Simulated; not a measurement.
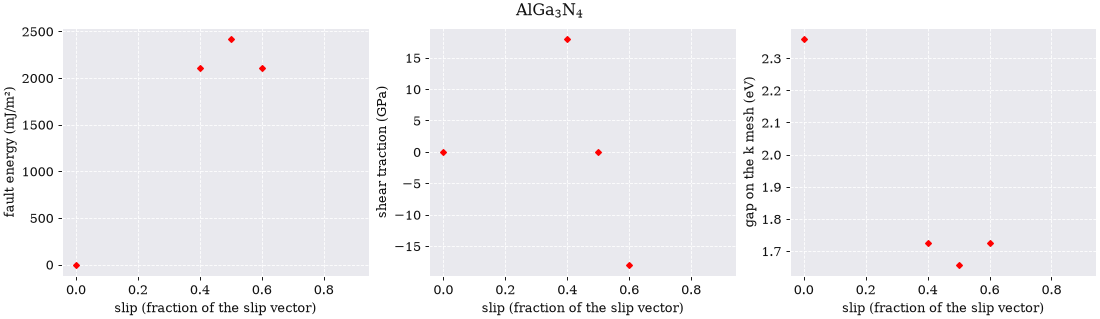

The plot gives the computed fault energy, shear traction and gap on the k mesh against slip for AlGa₃N₄, space group Pm (No. 6).

Starting cell:
```xyz
16
Lattice="0.0000 -3.1650 0.0000 0.0036 0.0000 -5.4785 10.2847 0.0000 0.0002" Properties=species:S:1:pos:R:3 pbc="T T T"
Al    8.6985   -1.5825   -1.8222
Al    3.5561   -1.5825   -1.8223
Ga    0.9785   -1.5825   -3.6436
Ga    6.1208   -1.5825   -3.6435
Ga    0.9762    0.0000   -0.9228
Ga    6.1186    0.0000   -0.9227
Ga    3.5541    0.0000   -4.5680
Ga    8.6965    0.0000   -4.5679
N     9.3119   -1.5825   -3.6151
N     4.1696   -1.5825   -3.6152
N     9.2998    0.0000   -0.9510
N     4.1574    0.0000   -0.9511
N     1.6030    0.0000   -4.5678
N     6.7454    0.0000   -4.5677
N     1.6567   -1.5825   -1.8227
N     6.7990   -1.5825   -1.8226
```

How it was computed, with an electronic-structure code: rigid slide of a crystal across a plane by tilting cell vector c, one fault a cell, unrelaxed, by plane-wave density functional theory with PAW datasets, free energies less that of the undisturbed cell; scalar-relativistic. Level: PBEsol, no spin polarisation.

wave cutoff 420 eV; k mesh 8×5×3; occupations Gaussian; smearing width 0.05 eV; k shift (0, 0, 0) (mesh steps); start relaxed; height of the cut 0 (fraction of cell vector c); slip vector (1, 0) (multiples of cell vectors a and b).

The points at slip 0.6, 0.7, 0.8 and 0.9 follow from computed ones by symmetry.

The points at slip 0.1, 0.2, 0.3, 0.7, 0.8 and 0.9 are left out of the plot. What values does the calculation give there?

```csv
slip (fraction of the slip vector),fault energy (mJ/m²),shear traction (GPa),gap on the k mesh (eV)
0.1,166.7,10.57,2.271
0.2,662.9,20.40,2.105
0.3,1400.8,24.78,1.900
0.7,1400.8,-24.78,1.900
0.8,662.9,-20.40,2.105
0.9,166.7,-10.57,2.271
```

Note: odd k mesh can miss points on the zone edge.

Cost: 6 of the runs behind this (PBEsol single point; inputs of 16 atoms) took 28 to 76 s of wall time each (median 52 s), on 2 threads of Arm Neoverse V2. Launch command: `dft run input.yaml --threads 2 --pin off --max-ram 5120MiB --backend cpu --events-out ev --progress --plain --runs-dir out`. The hosts were shared, and the program was a development build.
